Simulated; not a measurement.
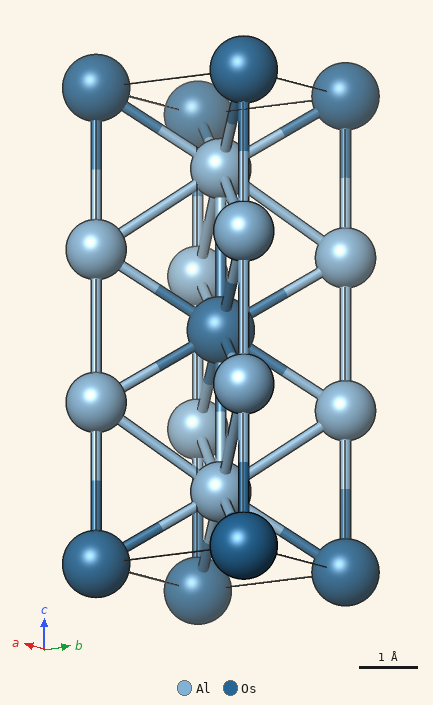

The figure gives a ball-and-stick picture of the atoms, viewed from a general direction. The conventional unit cell is outlined; an atom on or near a face, edge or corner is repeated at each equivalent position.

Al$_{2}$Os, space group I4/mmm (No. 139), a = 3.11 Å, b = 3.11 Å, c = 8.39 Å, α = 90.00°, β = 90.00°, γ = 90.00°.

Results below were computed with DFT PBEsol, scalar-relativistic, plane waves, PAW; the settings were an energy cutoff of 420 eV, the zone sampled with 12×12×4 points, Gaussian smearing of 0.02 eV, no spin polarisation.

How large a gap does the method give, if there is one?

Answer. A semiconductor at this level, with a gap of 0.40 eV on the k-mesh (the true edges may lie between mesh points, so the gap can be somewhat smaller).

Provenance: a structure listed in the Materials Project. It was relaxed with DFT PBEsol, scalar-relativistic, plane waves, PAW under a constraint or pressure on the cell, so some stress remains.

At this level of theory the cell isn't at rest (compressed, at 4 GPa), so its distances can differ from those at equilibrium, the more so the softer the solid.

Time and hardware: the PBEsol cell relaxation behind this (6 atoms in its input) needed 61 s of wall time on one thread (processor not recorded). The program was a development build.
